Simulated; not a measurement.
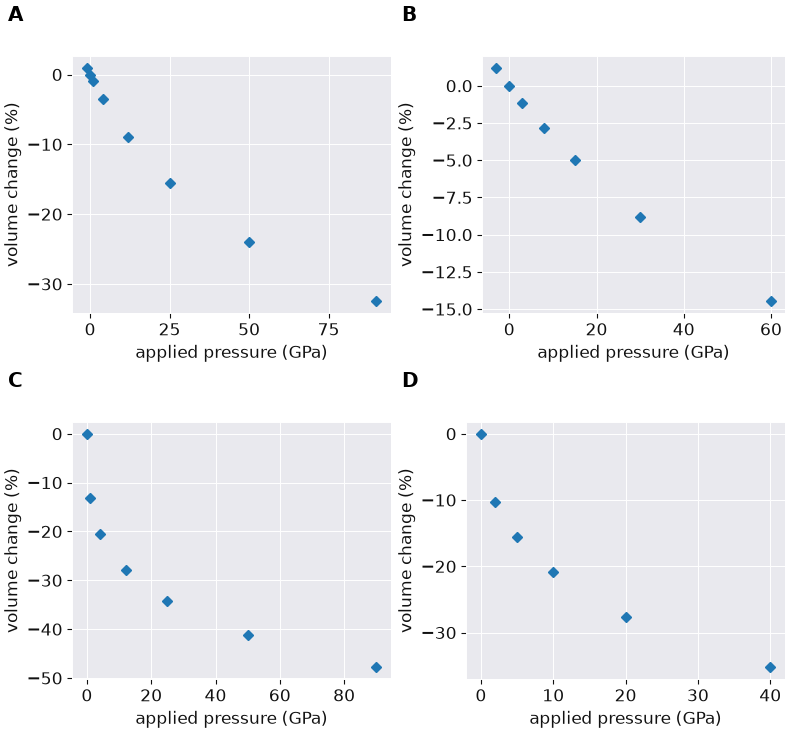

Each panel shows the volume change against applied pressure for one of these solids: MoS₂, R3m (No. 160), 21.8 Å³/atom; Rh, Fm-3m (No. 225), 14.0 Å³/atom; Te₂Mo, P6_3/mmc (No. 194), 28.0 Å³/atom; TiAl₃, I4/mmm (No. 139), 15.9 Å³/atom.

Computed with an electronic-structure code: volume, enthalpy and cell of a crystal along a series of hydrostatic pressures at zero temperature, keeping its symmetry; changes are against the given cell; the k mesh follows the cell and the gap; plane waves with PAW datasets, Γ-centred k mesh; energies extrapolated to zero smearing. Level: PBE, no spin polarisation.

### Match the panels to the solids.

A is TiAl₃ (volume change from −32.47 % to 0.97 %); B is Rh (volume change from −14.47 % to 1.21 %); C is MoS₂ (volume change from −47.79 % to 0.00 %); D is Te₂Mo (volume change from −35.22 % to 0.00 %).

For MoS₂, limits of the calculation: a crossing between the sampled k points may be missed; far from the equilibrium volume; weakly bound, no dispersion correction.

For Te₂Mo, limits of the calculation: a crossing between the sampled k points may be missed; narrow smearing for a metal; weakly bound, no dispersion correction.

For TiAl₃, limits of the calculation: far from the equilibrium volume.

Timing: 28 timed runs behind this needed 5.6 s to 5.5 min of wall time each (median 81 s), on one thread of various Arm Neoverse and Intel Xeon processors. Launch command: `dft run input.yaml --threads 1 --pin off --max-ram 2560MiB --backend cpu --events-out ev --progress --plain --runs-dir out`. The hosts were shared, so the times are rough. The program was a development build.
